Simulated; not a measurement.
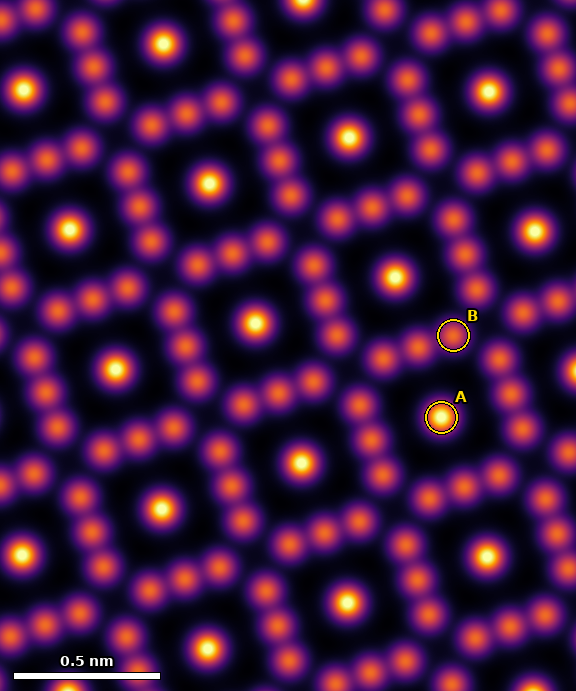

Dark-field STEM-like image of W (Pm-3n, No. 223) along [001]. Simulated incoherent Z contrast: every atom adds Z^1.6 spread by a probe of 0.75 Å full width; channelling and multiple scattering are left out. The probe carries 25 % of its weight in a tail 2.5 times as wide. The display is stretched by a gamma of 0.65; percentages refer to the linear signal. Structure used: coordinates from a relaxation with DFT, r2SCAN, plane waves (500 eV) with PAW, scalar-relativistic.

```cif
data_structure
_symmetry_space_group_name_H-M 'P 1'
_symmetry_Int_Tables_number 1
_cell_length_a 5.0525
_cell_length_b 5.0525
_cell_length_c 5.0525
_cell_angle_alpha 90.000
_cell_angle_beta 90.000
_cell_angle_gamma 90.000
_cell_volume 128.98
loop_
_atom_site_label
_atom_site_type_symbol
_atom_site_fract_x
_atom_site_fract_y
_atom_site_fract_z
_atom_site_occupancy
W1 W 0.00000 0.00000 0.00000 1
W2 W 0.50000 0.50000 0.50000 1
W3 W 0.00000 0.50000 0.25000 1
W4 W 0.00000 0.50000 0.75000 1
W5 W 0.25000 0.00000 0.50000 1
W6 W 0.75000 0.00000 0.50000 1
W7 W 0.50000 0.75000 0.00000 1
W8 W 0.50000 0.25000 0.00000 1
```

**What lies under each ring?**

A: W (2 W per 5.05 Å along the beam; the brightest kind). B: W (1 W per 5.05 Å along the beam; about 50 % of the brightest peak). Brightness is counted from the darkest point of the image.

The r2SCAN relaxation behind this (8 atoms in its input) took 49 s on 2 threads (processor not recorded). The program was a development build.
